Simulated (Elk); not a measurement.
Start from this file.

```
V Ru
1.0
     2.96000    0.00000    0.00000
     0.00000    2.96000    0.00000
     0.00000    0.00000    3.09000
V Ru
1 1
Direct
  0.50000 0.50000 0.50000
  0.00000 0.00000 0.00000
```

Work out the structure from the coordinates.

Answer. Formula: VRu. Space group P4/mmm (No. 123), lattice primitive tetragonal. Counting shared atoms by their share gives 1 V, 1 Ru, or 2 atoms.

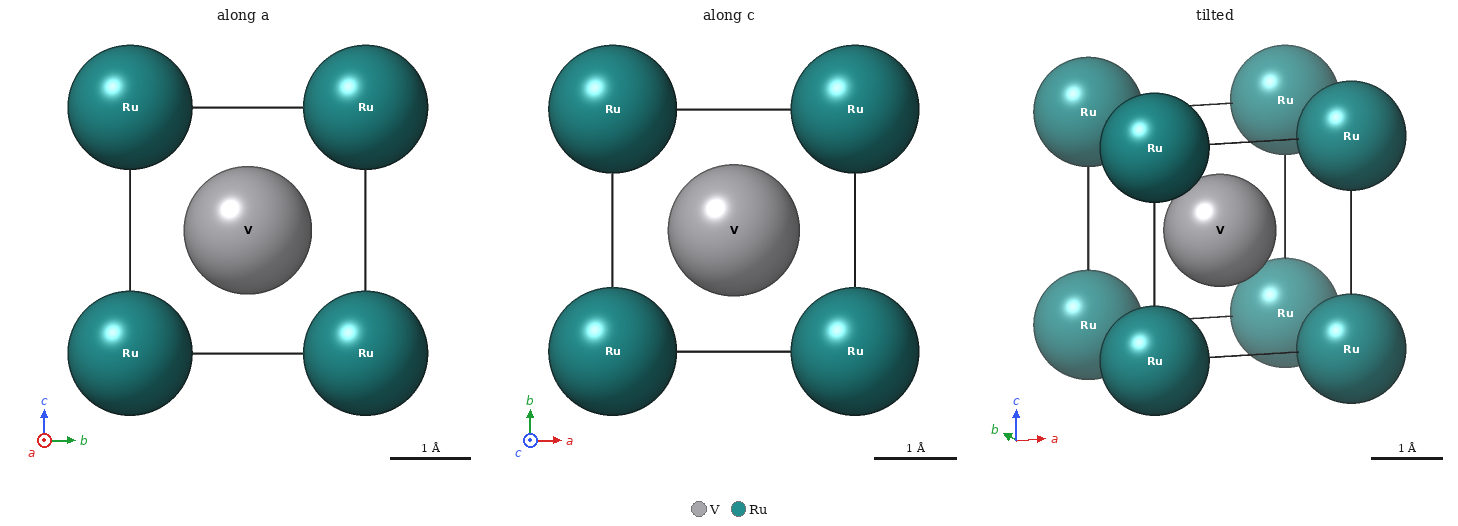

A spheres-only picture of a crystal structure, seen along the a axis, along the c axis and slightly off an axis. The conventional unit cell is outlined; an atom on or near a face, edge or corner is repeated at each equivalent position. Colours: vanadium grey, ruthenium teal.

The cell started as a structure as deposited in the Crystallography Open Database. Earlier steps of the study may have refined or changed the cell and positions. A calculation with Elk used it as input.

Run time: the Elk run behind this (2 atoms in its input) took 9.1 min of wall time on one thread (processor not recorded).
